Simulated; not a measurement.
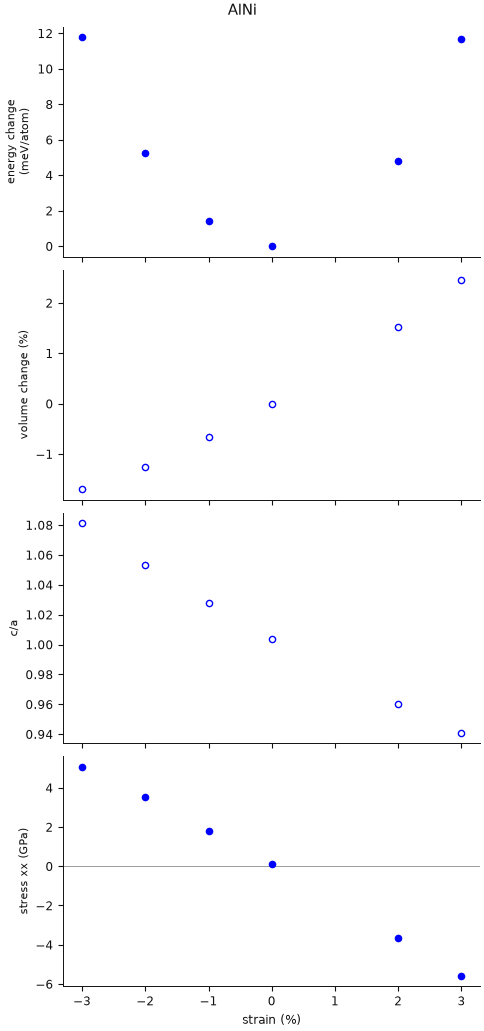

The plot gives the computed energy change, volume change, c/a and stress xx against strain for AlNi, space group P4/mmm (No. 123).

Cell as given: a = 2.859 Å, b = 2.859 Å, c = 2.869 Å, α = 90.00°, β = 90.00°, γ = 90.00°; 2 atoms.

Calculation: energy, stress and cell of a relaxed crystal along a series of strains, atoms and what the cell freedom names relaxed within the symmetry; stress is positive in compression; plane waves with PAW datasets, Γ-centred k mesh; energies extrapolated to zero smearing. Level: PBEsol, no spin polarisation.

- wave cutoff: 420 eV
- k mesh: 18×18×18
- occupations: Gaussian
- smearing width: 0.1 eV
- strain kind: biaxial in the ab plane
- cell freedom: length and tilt of c free

The stress yy equals the stress xx.

The point at strain 1 % is left out of the plot. What does the calculation give there?

```
strain (%)  energy change (meV/atom)  volume change (%)     c/a  stress xx (GPa)
         1                      0.92               0.62  0.9803            -1.55
```

Caveats: given cell holds a small stress on this mesh; no spin polarisation, a magnetic state may lie lower.

Wall-clock times with 2 atoms in the input: PBEsol single point, 9.4 s; PBEsol cell relaxation (6 runs), 61 to 87 s each. They ran on one thread of Intel Xeon Platinum 8259CL (Skylake/Cascade Lake). The times give a sense of scale, and aren't a controlled comparison. The hosts were shared, so the times are rough. The program was a development build.
